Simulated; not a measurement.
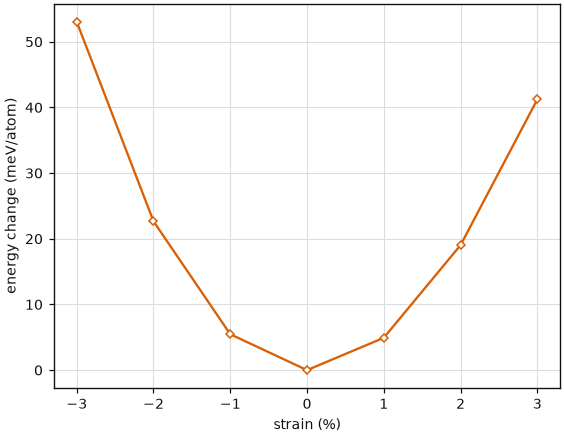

Plotted: energy change against strain.

Method: energy, stress and cell of a relaxed crystal along a series of strains, atoms and what the cell freedom names relaxed within the symmetry; stress is positive in compression; plane waves with PAW datasets, Γ-centred k mesh; energies extrapolated to zero smearing. Level: r2SCAN, no spin polarisation.

Question: For which of these solids was it computed?
A. Ta, Im-3m (No. 229), 18.0 Å³/atom, strain kind clamped c
B. Cu, I4/mmm (No. 139), 11.5 Å³/atom, strain kind isotropic
C. Ti₂C, R-3m (No. 166), 13.2 Å³/atom, strain kind biaxial ab

Answer: B, Cu: energy change from 0.00 meV/atom to 53.05 meV/atom. The others give: Ta, energy change from 0.00 meV/atom to 62.42 meV/atom; Ti₂C, energy change from 0.00 meV/atom to 13.16 meV/atom.

For Ta, limits of the calculation: given cell holds a small stress on this mesh.

Time and hardware: 18 timed runs behind this (inputs of 2 to 9 atoms) needed 23 s to 8 min of wall time each (median 60 s), on one thread of various AMD EPYC and Intel Xeon processors. The hosts were shared, and the program was a development build.
